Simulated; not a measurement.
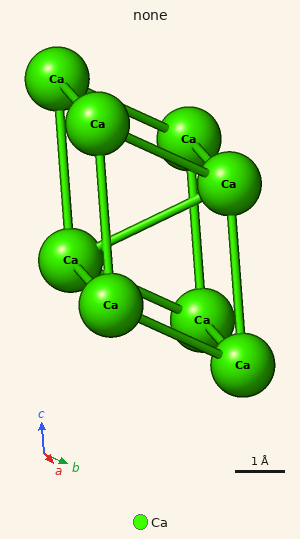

Solid Ca (set up in Im-3m), relaxed (cell and atoms) with several dispersion corrections. The picture shows the result with none. Style: ball-and-stick. Shown: the cell of the calculation, slightly off an axis.

Computed with an electronic-structure code: PBE, built-in PAW. Set-up: plane-wave cutoff 420 eV; k-point mesh 8 × 8 × 8; occupations fermi-dirac; smearing width 0.05 eV; no spin polarisation; cell and atoms relaxed; force threshold 0.01 eV/Å.

| dispersion correction | volume (Å³/atom) | a (Å) |
| --- | --- | --- |
| none | 42.063 | 3.795 |
| D3(BJ)-ATM | 40.129 | 3.736 |
| D4 | 40.573 | 3.749 |
| D3(BJ) | ? | ? |

Q: Estimate the missing row from the others, and compare with the calculation.

A: With D3(BJ) the volume is the smallest of the series, below D3(BJ)-ATM (40.129). The calculation gives 39.974 Å³/atom (a = 3.731 Å). In order of volume: D3(BJ) < D3(BJ)-ATM < D4 < none; the spread is 5.2 %.

Whether another phase lies lower wasn't checked.

Run times: 4 timed runs behind this needed 1.6 to 2.2 s of wall time each, on 2 threads of Arm Neoverse V2. Among them: PBE cell relaxation, 1.6 s; PBE+D3(BJ) cell relaxation, 1.9 s; PBE+D4 cell relaxation, 2.2 s. Each time covers all that its run computed. The hosts were shared, so the times are rough. The program was a development build.
